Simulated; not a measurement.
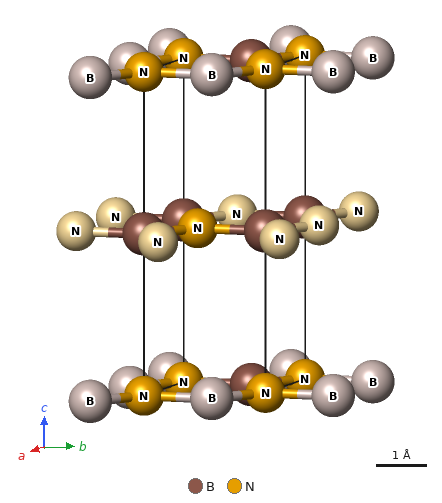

View slightly off an axis, drawn as a ball-and-stick model. The frame is the conventional unit cell; atoms at its boundary are shown with their periodic copies. Bonds that leave the box are completed with the atoms at their other ends, in fainter colours. Cell: a = 2.51 Å, b = 2.51 Å, c = 6.60 Å, α = 90.00°, β = 90.00°, γ = 120.00°.

Origin of the cell: a structure as deposited in the Crystallography Open Database. Earlier steps of the study may have refined or changed the cell and positions. The program was used for an electronic-structure calculation on it.

Explain the picture.

Formula: BN. The atoms follow space group P-6m2 (No. 187); the Bravais lattice is primitive hexagonal. The cell has 4 atoms, namely 2 B, 2 N. Each B atom is coordinated by three N in a trigonal planar arrangement at about 1.4 Å. N is linked to three B in a trigonal planar arrangement at about 1.4 Å. The bonds build BN layers parallel to (001).

Theory: DFT PBE+D3(BJ), scalar-relativistic, plane waves, PAW. Numerical settings: 420 eV cutoff, k-grid 12×12×4, Gaussian smearing of 0.02 eV, no spin polarisation.

What does the calculation say: metal or gapped?

An insulator at this level, with a gap of 4.36 eV, indirect.

How charged are the atoms, by the Bader scheme?

B +2.22 e; N -2.22 e.

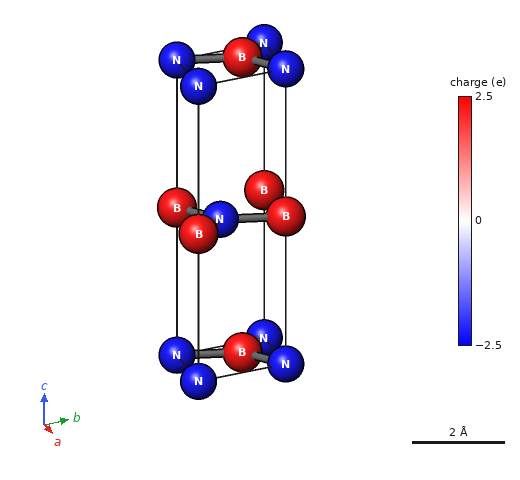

The atoms coloured by those charges. The run's cell of 4 atoms is drawn.

Is this the optimised geometry for these settings?

Yes. All forces vanish to within 0.01 eV/Å. The pressure is 0.0 GPa, close to zero.

The PBE+D3(BJ) single point behind this (4 atoms in its input) needed 48 s of wall time on one thread of Arm Neoverse V1. Command: `dft run input.yaml --threads 1 --pin off --max-ram 2560MiB --backend cpu --events-out ev --progress --plain --runs-dir out`. The host was shared, and the program was a development build.
